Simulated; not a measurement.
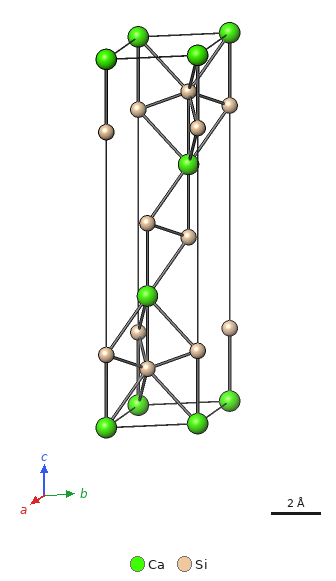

Normal modes of solid CaSi$_{2}$, space group R-3m (No. 166), at the zone centre. A ball-and-stick model of the conventional cell (3 times the calculation's cell), seen slightly off an axis. Lengths and directions refer to the drawn axes.

All numbers below come from DFT PBEsol, scalar-relativistic, plane waves, PAW. (plane-wave cutoff 420 eV; k-point mesh 12 × 12 × 12; occupations fermi dirac; smearing width 0.15 eV; no spin polarisation)

The frequencies depend somewhat on the k-mesh and the smearing.

List the optical modes.

Answer. The calculation's cell holds 3 atoms, so there are 6 optical modes, in 4 levels. The optical modes span E_u + A₂u + A₁g + E_g. No level is unstable.

| level | symmetry | frequency (cm⁻¹) | activity |
| --- | --- | --- | --- |
| 1 | E_u | 170 | infrared-active |
| 2 | A₂u | 269 | infrared-active |
| 3 | A₁g | 368 | Raman-active |
| 4 | E_g | 421 | Raman-active |

In this calculation the crystal has no gap, so free carriers would screen its infrared response.

The modes drawn as arrows (one member of each degenerate set):

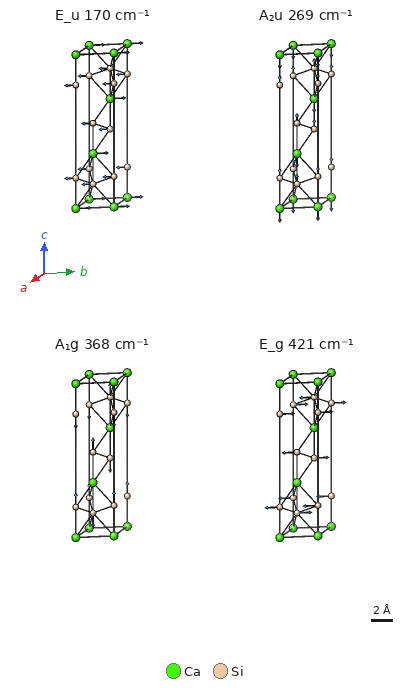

Run time: the PBEsol phonon run behind this needed 1.8 min on one thread of Intel Xeon 6975P-C (Granite Rapids), with a peak memory of 1.6 GiB. Command: `dft run input.yaml --threads 1 --pin off --max-ram 4096MiB --backend cpu --events-out ev --progress --plain --runs-dir out`. The host was shared with other jobs. The program was a development build.
